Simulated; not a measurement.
## Electronic structure of Co₃O₄ in real space

The calculation's input:

```
crystal:
  lattice:
    - [-2.8227763676, 2.8228205777, 3.9918365944]
    - [2.8227763676, -2.8228205777, 3.9918365944]
    - [2.8227763676, 2.8228205777, -3.9918365944]
  atoms:
    - { symbol: Co, position: [0.1249978505, 0.8749978505, 0.25], spin: 2.31 }
    - { symbol: Co, position: [0.8750021495, 0.1250021495, 0.75], spin: 2.31 }
    - { symbol: Co, position: [0.5, 0.5, 0.5], spin: 0.13 }
    - { symbol: Co, position: [0.5, 0.0, 0.0], spin: 0.13 }
    - { symbol: Co, position: [0.0, 0.5, 0.5], spin: 0.13 }
    - { symbol: Co, position: [0.5, 0.5, 0.0], spin: 0.13 }
    - { symbol: O, position: [0.7126582783, 0.7375620794, 0.9750961989] }
    - { symbol: O, position: [0.7375623406, 0.7126580625, 0.4750957219] }
    - { symbol: O, position: [0.2624376594, 0.7375333813, 0.9750957219] }
    - { symbol: O, position: [0.2624376594, 0.2873419375, 0.5249042781] }
    - { symbol: O, position: [0.2624658804, 0.7375620794, 0.5249038011] }
    - { symbol: O, position: [0.7375623406, 0.2624666187, 0.0249042781] }
    - { symbol: O, position: [0.2873417217, 0.2624379206, 0.0249038011] }
    - { symbol: O, position: [0.7375341196, 0.2624379206, 0.4750961989] }
basis:
  ecutwfc: 420
kpoints:
  mp_grid: { grid: [10, 10, 10] }
  band_path:
    path:
      - [[0.0, 0.0, 0.0], [0.50000849, -0.50000849, 0.0], [0.6250062, -0.37501469, 6.37e-06]]
      - [[0.37501224, -0.37501224, 0.37500637], [0.0, 0.0, 0.0], [0.49999967, -1.665e-05, 1.273e-05], [0.5000124, -0.5000124, 0.25000424], [0.50000849, -0.50000849, 0.0]]
    npoints: 10
hamiltonian:
  xc: pbesol
scf:
  occupations: { method: gaussian, width: 0.01 }
  n_extra_bands: 35
output:
  forces: true
  stress: true
  eigenvalues: true
  populations: true
  dos: { projected: true, de: 0.02, nscf_kmesh: { grid: [15, 15, 15] } }
  bader: false
  write_density: true
  write_potential: true
  elf: true
  volumetric_format: npy
magnetization:
  spin_polarized: true
checkpoint:
  read: start.run
  write: ck
  compress: false
  write_wavefunctions: false
  write_every: 100000
```

Run with:

```sh
dft run input.yaml --threads 4 --pin off --max-ram 10240MiB --backend cpu --events-out ev --progress --plain --runs-dir out
```

Below, planes, directions and counts refer to the conventional cell (a = 7.98 Å, b = 7.98 Å, c = 7.98 Å, α = 90.00°, β = 90.00°, γ = 90.00°).

Space group Fd-3m (the run itself found Imma); a cell that goes back to a database of computed crystals (as listed there, or changed since), not necessarily the ambient phase; the program warned that this state isn't the lowest known; spin-polarised.

Level of theory: DFT PBEsol, scalar-relativistic, plane waves, PAW.

In a PAW calculation such maps are meaningful between the atoms, not at the nuclei.

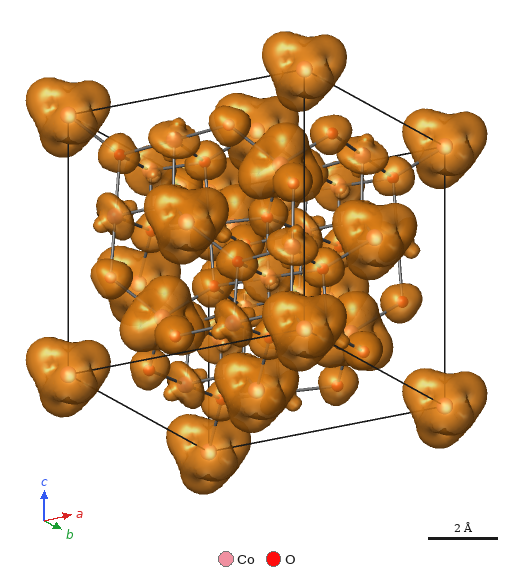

Figure 1. Isosurface of the magnetisation density (up minus down) at +0.03 e/Å³ (orange), seen at an oblique angle. Sticks mark near contacts.

Which atoms carry the moments, and with what signs?

Answer. The largest spin moments sit on Co: +2.1 μB (×8) in one cell of 56 atoms, with smaller moments on other sites: Co (up to +0.12 μB) and O (up to +0.08 μB): parallel main moments (a ferromagnetic arrangement) in this solution. The cell of the calculation (14 atoms) carries 6.0 μB of net spin moment.

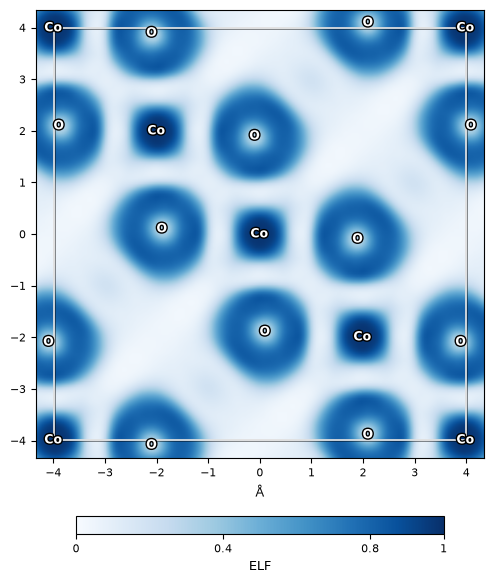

Figure 2. Electron localisation function on the (100) plane of the conventional cell.

Describe what can be read from this map.

Answer. Atoms in the plane: Co and O. Co–O (1.90 Å): the ELF peaks at about 0.85 in the valence shell of O, 0.6 Å from its nucleus, and is about 0.20 at the midpoint; no shared electron pair shows on this line. The features right at Co lie inside the PAW spheres, where the map follows smoothed inner orbitals and isn't to be read closely.

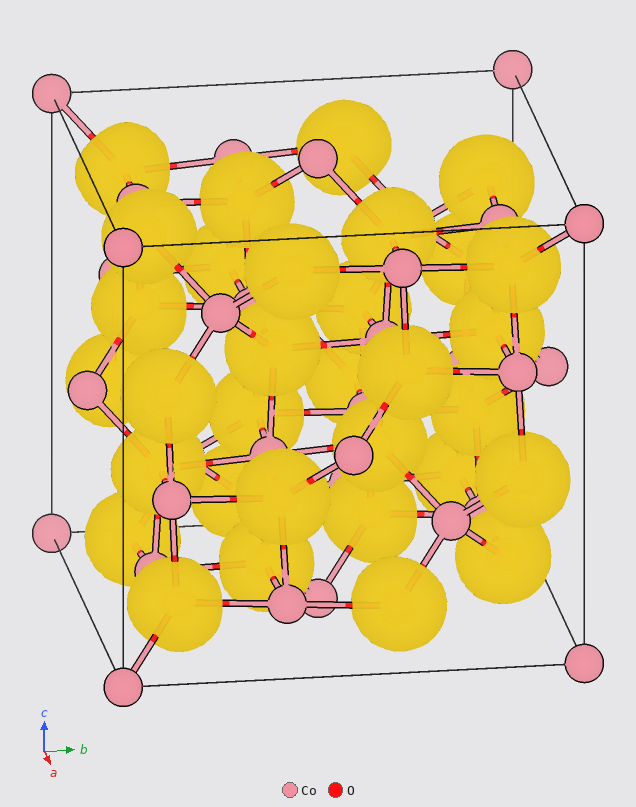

Figure 3. Isosurface of the electron localisation function at 0.65 (yellow), seen at an oblique angle. Core shells and regions of very low density are left out. Sticks mark near contacts.

Identify the bonds, lone pairs and shells in this picture.

Answer. At this value the surface marks out 32 regions wrapped around O (the valence shell of each), counted in one cell of 56 atoms. Any copies at cell faces, edges or corners count once.

Cost: the run behind this (14 atoms in its input, 3 SCF iterations) needed 7 min on 4 threads of Intel Xeon Platinum 8259CL (Skylake/Cascade Lake), with a peak memory of 5.4 GiB. The host was shared with other jobs. The program was a development build.
